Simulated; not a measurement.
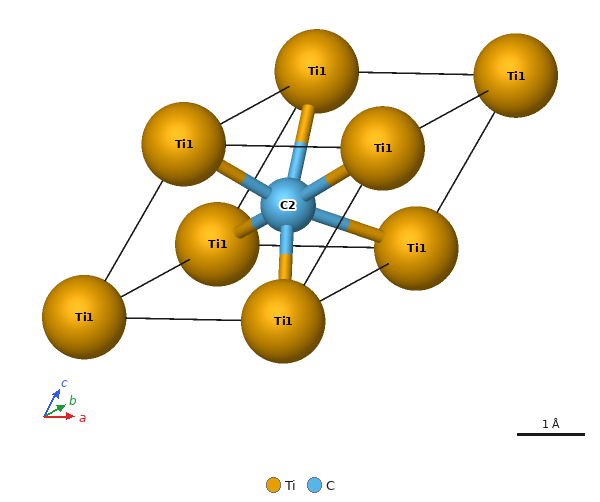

Figure 1. The structure (ball-and-stick view of the cell of the calculation, seen at an oblique angle; atoms are numbered from 1 in the order of the input). Near neighbours in the crystal (not all of them lie inside the picture): Ti has 6 C at 2.03 to 2.31 Å; C has 6 Ti at 2.03 to 2.31 Å.

## TiC: single-point calculation

- system: TiC (Cm, 2 atoms in the cell)
- method: DFT PBEsol, scalar-relativistic, plane waves, PAW, no spin polarisation

The structure derives from an entry of the Crystallography Open Database. It belongs to a series of runs on one base structure; here: atom 2 (C) moved by (-0.200, -0.100) A along [1 1 0] and z. Figures and captions count atoms from 1; the log counts them from 0 in places.

**The program's output**
```
Engine: dft, aarch64-unknown-linux-gnu
Pseudopotentials: kind: paw
Pseudopotential: Ti, paw, valence charge 12, recommended cutoff 420 eV (normal), Ti.paw
Pseudopotential: C, paw, valence charge 4, recommended cutoff 420 eV (normal), C.paw
Functional definition: PBEsol
  exchange = pbesol_x
  correlation = pbesol_c
Crystal: 2 atoms, lattice volume = 20.268 Å³
Basis set: ecut = 420 eV, 411 PW (Γ), exchange–correlation on 48×48×48 points (8 copies of the dense FFT grid, shifted against one another)
Bands: 12, of which v1, the nominal top of the filled ones, is band 8 counted from 1 (7 counted from 0)
Symmetry: 2 space group operations
Space group: Cm (ITA 8), of the structure as read, at distance tolerance 2.7e-5 Å
k-points: 1550 of 5832 (time reversal used)
Non-local potential: Ti, projectors of the file, l = 0: 3, l = 1: 2, l = 2: 3, l = 3: 1
Non-local potential: C, projectors of the file, l = 0: 2, l = 1: 2, l = 2: 1
PAW form: soft (Blöchl's): semilocal exchange-correlation on the pseudo side does not see the compensation charge
PAW frozen core: Ti, regenerated for the run's functional, and the local potential with it (the file was generated under x = pbe(κ = 0.804, μ = 0.2195149727645171), c = pbe(β = 0.06672455060314922))
PAW frozen core: C, regenerated for the run's functional, and the local potential with it (the file was generated under x = pbe(κ = 0.804, μ = 0.2195149727645171), c = pbe(β = 0.06672455060314922))
PAW one-centre angular grid: Ti, 590 points (default); XC on 64 Gauss nodes
PAW one-centre angular grid: C, 110 points (default); XC on 64 Gauss nodes
Initial density: superposition of atomic densities (neutral atoms: chi_scale 0, normalization atom), corrected by the library's trained network
Initial wavefunctions: pseudopotential atomic-orbital guess
Functional: x = pbesol(κ = 0.804, μ = 0.12345679012345678), c = pbesol(β = 0.046)
SCF iter   1: F=—  HF=-2722.206457 eV  |F-HF|=—  |Δ(HF+E_count)|=         —  Δρ=1.03e-2  dr2=2.33e-2  ethr=1.77e-3  ⟨swp⟩=4.3  Hψ=92329  notcnv=0
preconditioner: auto → none  [metal: Δε(μ)=0.010 eV  Ē_g=7.921 eV  σ=0.150 eV  W_gap=0.04  n_scr=8 (ndim 8)  ℏωp=23.3 eV  f_vac=0.000  D(μ)=0.10/eV (n_scr^D=0)  sad-step TF]
SCF iter   2: F=—  HF=-2722.202468 eV  |F-HF|=—  |Δ(HF+E_count)|=   3.99e-3  Δρ=6.58e-3  dr2=1.07e-2  ethr=1.46e-4  ⟨swp⟩=1.0  Hψ=31000  notcnv=0
SCF iter   3: F=—  HF=-2722.200205 eV  |F-HF|=—  |Δ(HF+E_count)|=   2.26e-3  Δρ=5.66e-4  dr2=3.73e-5  ethr=6.69e-5  ⟨swp⟩=2.0  Hψ=23670  notcnv=0
SCF iter   4: F=—  HF=-2722.200197 eV  |F-HF|=—  |Δ(HF+E_count)|=   7.81e-6  Δρ=1.05e-4  dr2=1.16e-6  ethr=2.33e-7  ⟨swp⟩=2.7  Hψ=31219  notcnv=0
iter 5 did not close the SCF: its close was put off for the readings that it lacked (scf_convergence_deferred on its scf_iter line)
SCF iter   5: F=-2722.200198 eV  HF=-2722.200198 eV  |F-HF|=1.07e-8  |Δ(HF+E_count)|=   7.79e-7  Δρ=1.17e-5  dr2=2.17e-8  ethr=7.28e-9  ⟨swp⟩=2.4  Hψ=23771  notcnv=0
SCF iter   6: F=-2722.200198 eV  HF=-2722.200198 eV  |F-HF|=5.16e-10  |Δ(HF+E_count)|=   4.28e-9  Δρ=1.91e-6  dr2=6.33e-10  ethr=1.36e-10  ⟨swp⟩=2.0  Hψ=60762  notcnv=0
SCF 1 converged in 6 iterations: F = -2722.200198 eV  dr2 = 6.33e-10
  greatest PAW one-centre occupation: 0.999 electrons in one spin orbital (limit 2), on the Ti atom at site 0 (counted from 0), in its partial waves of l = 0
```

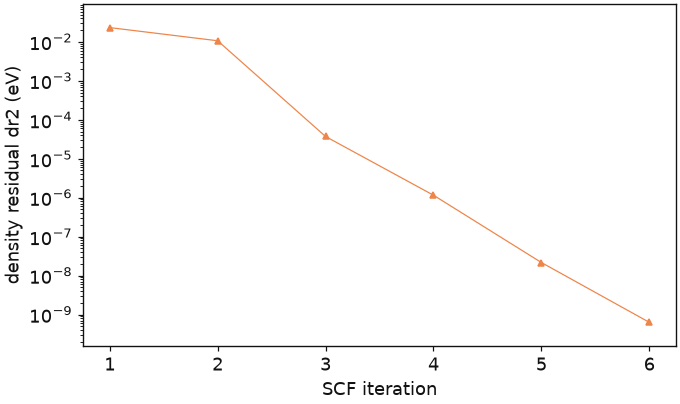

Figure 2. Convergence of the self-consistent field: density residual dr2 against the SCF iteration. The residual falls at every step.

```
SCF converged after 6 iterations
Free energy (F): -2722.200198 eV
Harris-Foulkes:  -2722.200198 eV  (|F-HF|=5.16e-10)
Internal energy: -2722.199151 eV  (E = F + TS)
E sigma→0 (E₀):  -2722.199674 eV
Entropy (-TS):   -0.001047 eV (-0.523 meV/atom)
Fermi energy:    14.735505 eV
--- Per-component energies (eV) ---
  E_band       = -110.582475
  E_kinetic    = 362.926273
  E_local      = -781.948435  (includes V_loc(G=0)·N_el)
  E_nonlocal   = 33.593686
  E_hartree    = 316.876682
  E_xc         = -146.486711
  E_vxc        = -183.629434  (∫ρ·V_xc dr)
  E_paw        = -1116.449267  (= ΣΔE_a)
  E_vpaw       = -175.278185  (= ΣTr[D̂ρ^β])
  E_aug_tail   = 0.000112  (compensation charges beyond the density's cutoff)
  E_ewald      = -1390.871976
  E_core_change = 0.160485  (= ΣΔE_core)
  E_smearing   = -0.001047  (= −TS)
  E_closure    = -0.000000  (closes the sum)
  Σ components = -2722.200198   (vs F -2722.200198, Δ=0.00e0)
--- Forces (eV/Å), atoms counted from 1 ---
  atom   1  Ti    -1.16174575    -1.16174575    -0.73414639
  atom   2  C      1.16173686     1.16173686     0.73414091
  max |Σ_I F_I| component: 8.90e-6 eV/Å
--- Stress (GPa, compression-positive) ---
        0.692568      -2.778684      -2.068901
       -2.778684       0.692568      -2.068901
       -2.068901      -2.068901      -2.552644
  P = ⅓ Tr σ = -0.3892 GPa (-3.892 kbar)
--- Band table (eV; the first three rows and the last of 1550) ---
  k-point 0: bands = ["-41.6404", "-17.7900", "-17.7855", "-17.7851", "2.2857", "14.2867", "14.5015", "14.6220", "15.5383", "15.8242", "17.6043", "17.9168"]
  k-point 1: bands = ["-41.6381", "-17.8027", "-17.7908", "-17.7868", "2.3567", "13.9439", "14.4937", "14.6243", "15.5050", "15.8371", "17.1844", "18.3151"]
  k-point 2: bands = ["-41.6314", "-17.8496", "-17.7955", "-17.7914", "2.5658", "13.3572", "14.1106", "14.5585", "15.5573", "15.7963", "16.9687", "18.9394"]
  k-point 1549: bands = ["-41.5644", "-18.2994", "-17.8360", "-17.8351", "5.7209", "8.7794", "11.5918", "11.6086", "17.5647", "17.5953", "18.8929", "22.6839"]
```

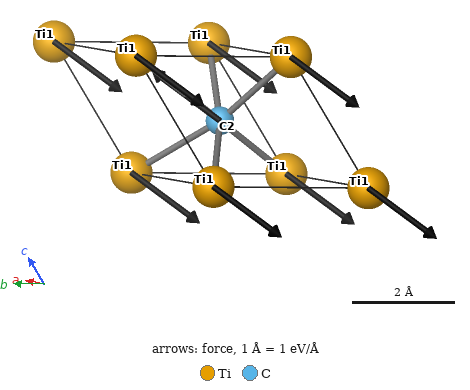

Figure 3. Forces on the atoms as black arrows (ball-and-stick view of the cell of the calculation, seen at an oblique angle; atoms are numbered from 1 in the order of the input). The largest act on Ti1 (1.80 eV/Å); C2 (1.80 eV/Å). The geometry is not a stationary point of this energy.

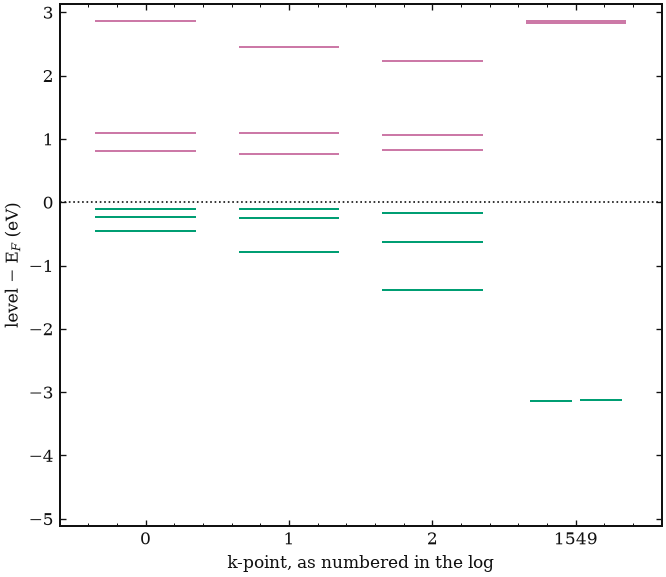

Figure 4. Kohn–Sham levels near the Fermi level (dotted) at the few k-points that the log prints; levels within 0.02 eV of each other stand side by side. The system is metallic on the full mesh.

The run was set up as follows.

**Input file**
```yaml
crystal:
  lattice:
    - [0.0, 2.164, 2.164]
    - [2.164, 0.0, 2.164]
    - [2.164, 2.164, 0.0]
  atoms:
    - { symbol: Ti, position: [0.0, 0.0, 0.0] }
    - { symbol: C, position: [0.4768946396, 0.4768946396, 0.4577535322] }
basis:
  ecutwfc: 420
kpoints:
  mp_grid: { grid: [18, 18, 18] }
hamiltonian:
  xc: pbesol
scf:
  occupations: { method: gaussian, width: 0.15 }
output:
  forces: true
  stress: true
  eigenvalues: true
```

Command:
```bash
dft run input.yaml --threads 1 --pin off --max-ram 2560MiB --backend cpu --events-out ev --progress --plain --runs-dir out
```

**Summary**

- outcome: converged
- space group (tolerance 0.01 Å): Cm (8)
- electrons treated: 16
- free energy: −2722.2002 eV
- Fermi energy: 14.736 eV
- gap on the k-point mesh: none (metallic)
- pressure: −0.39 GPa
- largest force (length of the vector): 1.800 eV/Å
- hardware: 1 thread of Arm Neoverse V1, 24 GiB of memory available, shared host
- wall time: 40 s
- peak memory: 0.76 GiB
